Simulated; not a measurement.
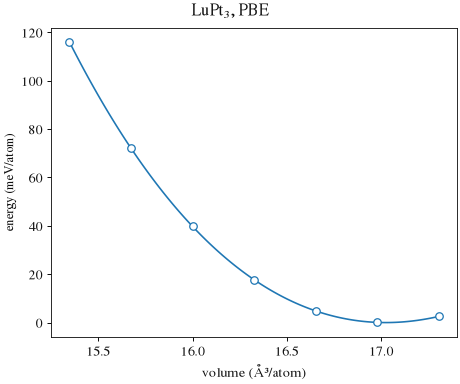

The figure shows the energy against volume for LuPt₃, space group Pm-3m (No. 221).

Starting cell:
```xyz
4
Lattice="4.0270 0.0000 0.0000 0.0000 4.0270 0.0000 0.0000 0.0000 4.0270" Properties=species:S:1:pos:R:3 pbc="T T T"
Pt    2.0135    2.0135    0.0000
Pt    2.0135    0.0000    2.0135
Pt    0.0000    2.0135    2.0135
Lu    0.0000    0.0000    0.0000
```

Calculation: plane-wave DFT, no spin polarisation; energies at scaled volumes of the given cell, shape and fractions fixed, counted from the fit's minimum, third-order Birch-Murnaghan fit. Level: PBE.

k mesh 7×7×7; occupations Fermi–Dirac; smearing width 0.05 eV; potentials built-in PAW; wave cutoff 420 eV; density cutoff 1680 eV.

From this curve and the settings, what does the calculation give for the pressure at the same points?

The pressure falls from 24.62 GPa at volume 15.35 Å³/atom to −2.85 GPa at 17.31 Å³/atom, and changes sign near 17.03 Å³/atom.

```csv
volume (Å³/atom),pressure (GPa)
15.35,24.62
15.67,18.59
16.00,13.23
16.33,8.48
16.65,4.25
16.98,0.49
17.31,-2.85
```

Caveats: spin-orbit coupling left out, heavy elements.

Timing: the PBE equation of state behind this (4 atoms in its input) took 20 s of wall time on 2 threads of Intel Xeon at 2.7 GHz. The host was shared, so the time is rough. The program was a development build.
